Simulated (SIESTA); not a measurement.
**Energy of Sb along an even scaling of the cell**

System: Sb (P6₃/mmc, 2 atoms in the cell).
Method: Kohn-Sham DFT of a periodic cell, LDA, PseudoDojo 0.4 standard, converted to PSML, no spin polarisation (SIESTA 5.4.2).

The 7 runs differ only in the geometry, by an even scaling of the cell at fixed fractional positions. The structure derives from a Materials Project entry.

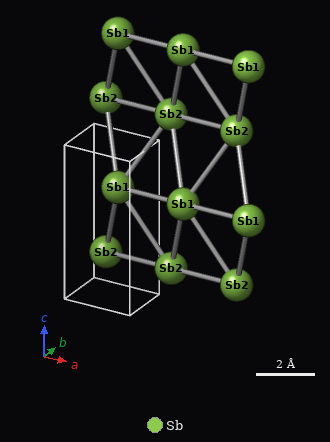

Figure 1. The structure of run 4 (ball-and-stick view of the cell of the calculation, repeated 3 × 1 × 2, seen slightly off an axis; atoms are numbered from 1 in the order of the input). An atom can appear more than once, as a periodic image.

### Input of run 4
```
SystemName                      Sb
SystemLabel                     Sb
NumberOfSpecies                 1
NumberOfAtoms                   2
%block ChemicalSpeciesLabel
  1  51 Sb
%endblock ChemicalSpeciesLabel

LatticeConstant                 1.0 Ang
%block LatticeVectors
     3.3545324186     0.0000000000     0.0000000000
    -1.6772662093     2.9051102923     0.0000000000
     0.0000000000     0.0000000000     5.4701606500
%endblock LatticeVectors
AtomicCoordinatesFormat         Fractional
%block AtomicCoordinatesAndAtomicSpecies
     0.6666666667     0.3333333333     0.7500000000  1  Sb
     0.3333333333     0.6666666667     0.2500000000  1  Sb
%endblock AtomicCoordinatesAndAtomicSpecies

%block kgrid.MonkhorstPack
    9   0   0  0.0
    0   9   0  0.0
    0   0   5  0.0
%endblock kgrid.MonkhorstPack
XC.Functional                   LDA
XC.Authors                      PW92
PAO.BasisSize                   DZP
PAO.EnergyShift                 0.003 Ry
Mesh.Cutoff                     500 Ry
OccupationFunction              FD
ElectronicTemperature           0.05 eV
MaxSCFIterations                120
SCF.MustConverge                false
SCF.Mixer.Method                Pulay
SCF.Mixer.Weight                0.25
SCF.Mixer.History               8
SCF.DM.Tolerance                5.0e-05
SCF.H.Tolerance                 1.0e-03 eV
WriteForces                     true
Charge.Mulliken                 end
BandLinesScale                  ReciprocalLatticeVectors
%block BandLines
    1    0.000000   0.000000   0.000000  \Gamma
   11    0.500000   0.000000   0.000000  M
    7    0.333333   0.333333   0.000000  K
   13    0.000000   0.000000   0.000000  \Gamma
    6    0.000000   0.000000   0.500000  A
   11    0.500000   0.000000   0.500000  L
    7    0.333333   0.333333   0.500000  H
   13    0.000000   0.000000   0.500000  A
    1    0.500000   0.000000   0.500000  L
    6    0.500000   0.000000   0.000000  M
    1    0.333333   0.333333   0.000000  K
    6    0.333333   0.333333   0.500000  H
%endblock BandLines
%block PAO.Basis
  Sb 4
  n=5 0 2
    5.972 0.000
  n=5 1 2
    7.827 0.000
  n=4 2 2
    3.490 0.000
  n=5 2 1
    7.827
%endblock PAO.Basis
```

Command:
```bash
siesta < Sb.fdf > Sb.out 2>&1
```

Run 3 has the same physical settings and fractional positions; its lattice vectors (Å) are:
```
   3.332018    0.000000    0.000000
  -1.666009    2.885612    0.000000
   0.000000    0.000000    5.433447
```

### Results, with one run withheld

| run | volume per atom (Å³) | free energy per atom, from the lowest run given (meV) | pressure (GPa) |
| --- | --- | --- | --- |
| 1 | 25.055 | 12.32 | 3.69 |
| 2 | 25.588 | 2.97 | 1.96 |
| 3 | 26.121 | ? | ? |
| 4 | 26.654 | 0.00 | −0.92 |
| 5 | 27.187 | 5.21 | −2.19 |
| 6 | 27.720 | 14.44 | −3.33 |
| 7 | 28.253 | 27.31 | −4.39 |

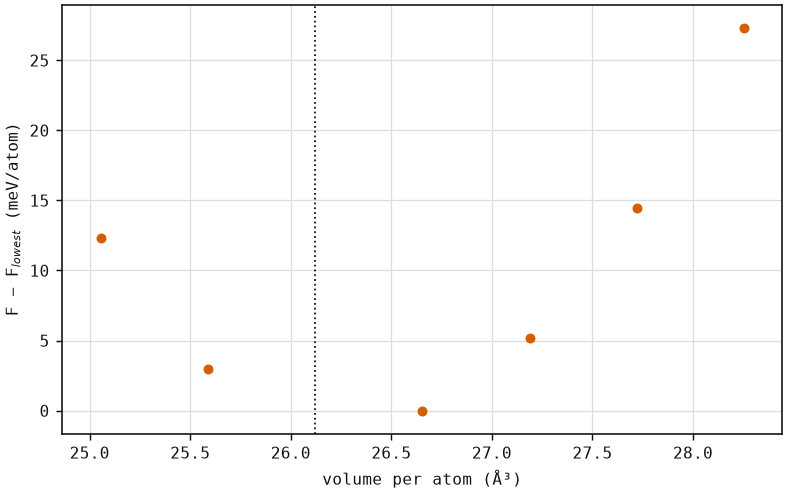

Figure 2. Free energy per atom of the runs given; the dotted line marks run 3.

Fit the runs given and predict run 3.

A cubic polynomial in V^(−2/3) (the Birch–Murnaghan form), fitted to the 6 runs given, misses them by at most 0.05 meV per atom. With x = V^(−2/3) − 0.11193 Å⁻², it reads F = 0.26856 − 2396.2 x + 1.004e+06 x² − 2.4241e+05 x³ (meV per atom). At run 3 it gives −0.94 meV per atom, and the run itself gives −0.90. The slope of the fit gives a pressure −dF/dV of 0.43 GPa there, and the run prints 0.41 GPa. The fit has its minimum at 26.283 Å³ per atom, where V d²F/dV² gives 69.6 GPa. Cell shape and fractional positions are held, so this is the stiffness under even scaling; the relaxed bulk modulus wasn't computed.

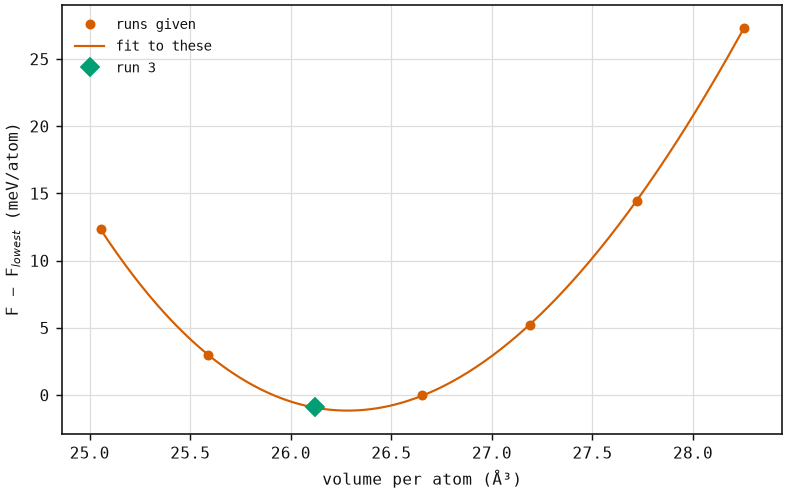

Figure 3. The fit and the withheld run.

### Some lines of the output (run 3)
```
[...]
outcell: Cell volume (Ang**3)        :     52.2421
stepf: Fermi-Dirac step function
siesta: Etot    =     -4937.026095
siesta: FreeEng =     -4937.037317
        iscf     Eharris(eV)        E_KS(eV)     FreeEng(eV)     dDmax    Ef(eV) dHmax(eV)
siesta: E_KS(eV) =            -4937.0693
siesta: E_KS - E_eggbox =     -4937.0693
siesta: Etot    =     -4937.069290
siesta: FreeEng =     -4937.081363
siesta:         Fermi =      -4.258420
siesta: Cell volume =         52.242118 Ang**3
    Orbital volume contribution        =           2.231283 eV
```

Notes: Points of doubt noted for this run: mulliken charges mean little with such far-reaching orbitals. With a small basis of atomic orbitals these values can differ much from converged plane-wave results.

Wall-clock times with 2 atoms in the input: LDA single point (6 runs), 17 to 20 s each; LDA band structure, 18 s. They ran on one thread of Arm Neoverse V2. This isn't a like-for-like benchmark. The hosts were shared with other jobs.
